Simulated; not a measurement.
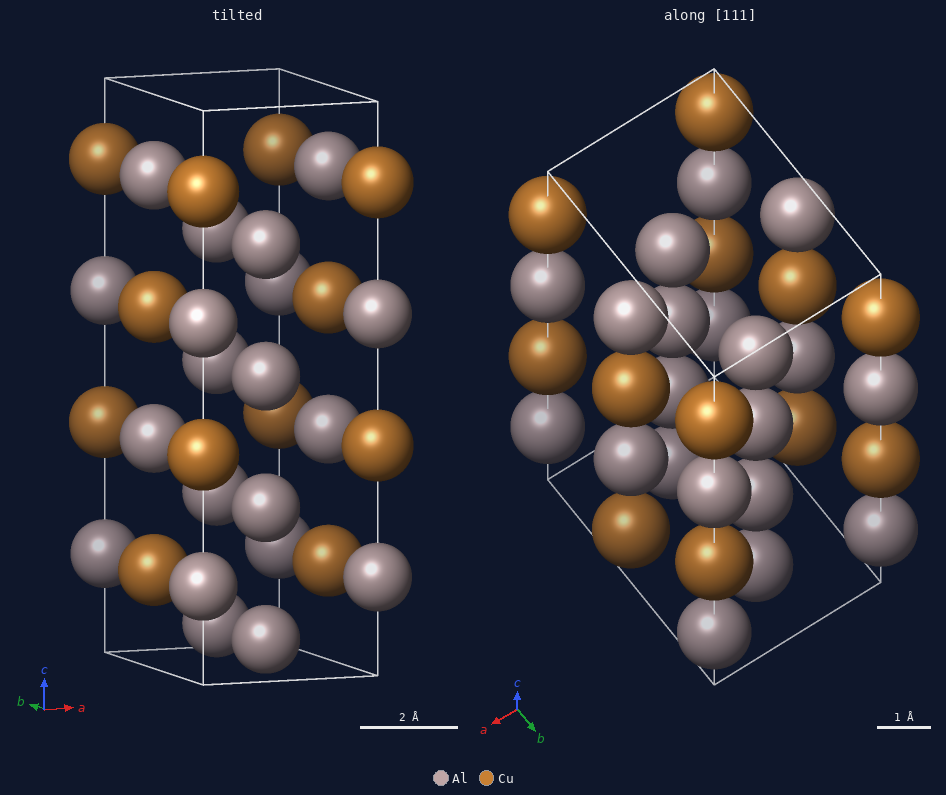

Spheres-only representation of a periodic structure, projected slightly off an axis and along [111]. Thin lines show the conventional unit cell, with boundary atoms drawn in all their periodic places. Cell: a = 3.889 Å, b = 5.500 Å, c = 12.000 Å, α = 90.00°, β = 90.00°, γ = 90.00°.

What can be read from this drawing?

- Chemical formula Al₃Cu.
- It is primitive orthorhombic, space group Pmm2 (No. 25).
- The cell comprises 4 formula units: 12 Al, 4 Cu.

The structure comes from a structure listed in the Materials Project. The crystal was then opened or pressed together across a cut. It went into a calculation with the program.

At this level of theory the run's own cell isn't at rest (forces up to 0.7 eV/Å), so its distances can differ from those at equilibrium, the more so the softer the solid.

Timing: the r2SCAN single point behind this (16 atoms in its input) took 4.8 min on 2 threads of Arm Neoverse V1, with a peak memory of 2.1 GiB. The host was shared, and the program was a development build.
